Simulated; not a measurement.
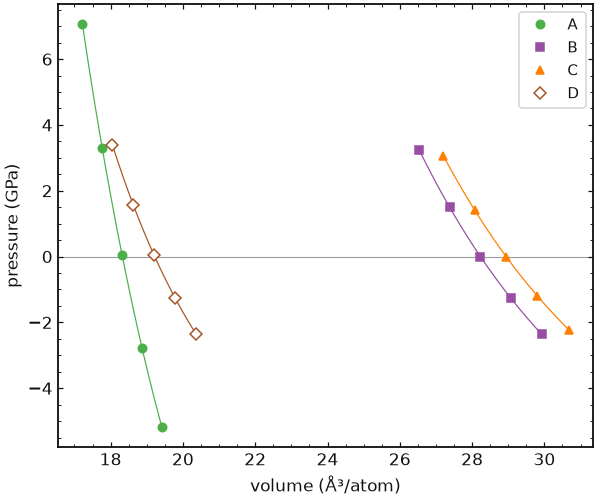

The plot gives the computed pressure against volume, with one curve for each compound, for CsCaF₃, Sc₃AlC, Sr₃BiN and Sr₃SbN (all in space group Pm-3m (No. 221)). The labels are replaced by letters.

How it was computed, with an electronic-structure code: third-order Birch-Murnaghan fit to density functional energies at scaled volumes of the given relaxed cell, shape and atoms relaxed at each volume (as far as symmetry leaves them free); energies count from the fitted minimum; plane waves with PAW datasets, Γ-centred k mesh. Level: PBE, no spin polarisation.

- wave cutoff: 420 eV
- occupations: Gaussian

Question: Which letter stands for which compound?

Answer: A: Sc3AlC; B: Sr3SbN; C: Sr3BiN; D: CsCaF3.

Limits of the calculation: a crossing between the sampled k points may be missed (Sr3SbN, Sr3BiN).

Cost: 20 of the runs behind this (inputs of 5 atoms) took 2.2 to 32 s of wall time each (median 7.9 s), on one thread of Arm Neoverse V2 or Intel Xeon Platinum 8375C (Ice Lake), where recorded. Some hosts were shared with other jobs. The program was a development build.
